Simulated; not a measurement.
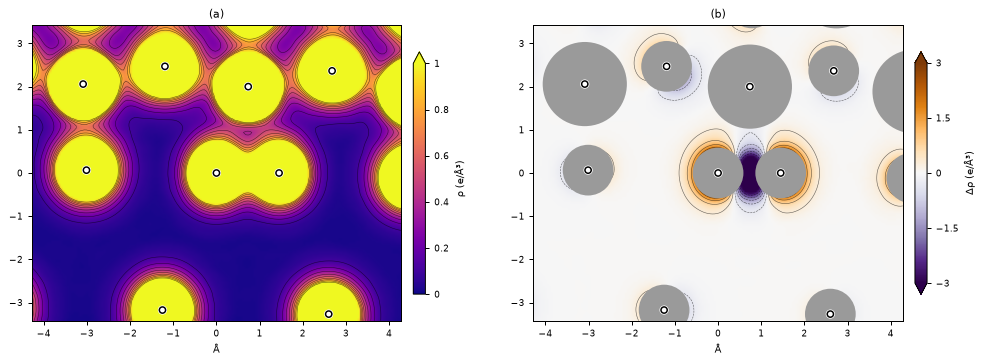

A point defect in TiO2, in a 48-site supercell (relaxed): (a) valence pseudo-density and (b) its difference from the perfect crystal, on a plane through the defect site (centre) and two of its neighbours; periodic copies of the defect may show near the edges. Circles mark nuclei; grey discs cover the cores in (b).

Host space group C2/c; k mesh 2×2×1, Gaussian smearing of 0.05 eV; spin-polarised. The host cell comes from a database of computed structures, not from a measurement. Periodic copies of the defect are only 7.7 Å apart, so its states may overlap. The defect started at one place with small seeded moments; other sites and spin states weren't tried.

The calculation used an electronic-structure code, DFT PBE, scalar-relativistic, plane waves, PAW.

> Which defect is it: a titanium vacancy, interstitial Li or interstitial O?

Interstitial O: the cell holds an extra atom off the host sites. Counted by group (filled d shells left out), the cell holds 6 valence electrons more than the perfect one, and no moment.

Run times: 3 min (neutral defect) and 7.2 s (perfect supercell), on 4 threads of Arm Neoverse V1, on a shared host.
